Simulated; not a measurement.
Al$_{2}$O$_{3}$

```cif
data_structure
_symmetry_space_group_name_H-M 'P 1'
_symmetry_Int_Tables_number 1
_cell_length_a 4.6661
_cell_length_b 9.6610
_cell_length_c 3.0030
_cell_angle_alpha 90.000
_cell_angle_beta 90.000
_cell_angle_gamma 90.000
_cell_volume 135.37
loop_
_atom_site_label
_atom_site_type_symbol
_atom_site_fract_x
_atom_site_fract_y
_atom_site_fract_z
_atom_site_occupancy
Al1 Al 0.42567 0.33008 0.50000 1
Al2 Al 0.57433 0.66992 0.50000 1
Al3 Al 0.92567 0.16992 0.00000 1
Al4 Al 0.07433 0.83008 0.00000 1
O1 O 0.74670 0.22561 0.50000 1
O2 O 0.00000 0.00000 0.00000 1
O3 O 0.75330 0.72561 0.00000 1
O4 O 0.24670 0.27439 0.00000 1
O5 O 0.25330 0.77439 0.50000 1
O6 O 0.50000 0.50000 0.50000 1
```

Space group Pnnm; a cell that goes back to a database of computed crystals (as listed there, or changed since), not necessarily the ambient phase.

All numbers below come from DFT PBEsol, plane waves, PAW.

Core electrons are frozen (PAW), and the valence fields are smoothed inside the atomic spheres.

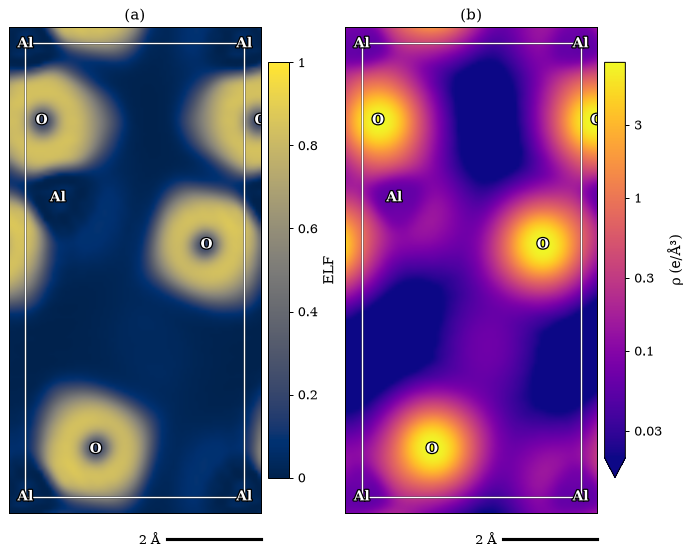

Figure 1. (a) ELF; (b) valence pseudo-density on the (001) plane of the conventional cell.

Question: Interpret the plot.

Answer: Atoms in the plane: Al and O. Al–O (1.68 Å): ρ at the midpoint is about 0.91 e/Å³; the ELF peaks at about 0.85 in the valence shell of O, 0.7 Å from its nucleus, and is about 0.80 at the midpoint. Al–O (1.81 Å): ρ is about 0.7 e/Å³ halfway; the ELF peaks at about 0.85 in the valence shell of O, 0.7 Å from its nucleus, and is about 0.80 at the midpoint. Between the atoms the lowest density in this plane is 0.003 e/Å³. The ELF also peaks beside O, away from the bonds: lone-pair regions.

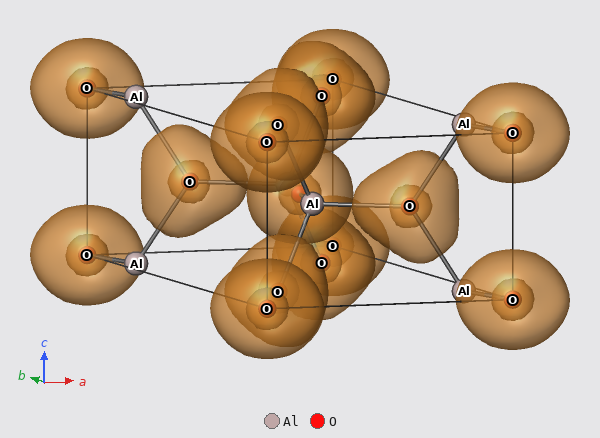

Figure 2. Isosurface of the electron localisation function at 0.7 (orange), seen slightly off an axis. Only the valence region is drawn (cores and ρ < 0.01 e/Å³ removed). Sticks mark near contacts.

Question: Where are the electrons localised?

Answer: At this value the surface marks out six regions on O in which the atom's valence shell and bonds are merged, counted in one cell of 10 atoms. Any copies at cell faces, edges or corners count once.


 Al–O (1.80 Å): the ELF peaks at about 0.85 in the valence shell of O, 0.7 Å from its nucleus, and is about 0.80 at the midpoint.

Question: Does the calculation make it a metal, or give it a gap?

Answer: It is gapped, with a Kohn–Sham gap of 3.4 eV on the k-point mesh (the band edges may lie off the mesh, which would make the gap smaller).

Timing: the run behind this (10 atoms in its input) took 84 s of wall time on one thread of Arm Neoverse V1. The host was shared with other jobs. The program was a development build.
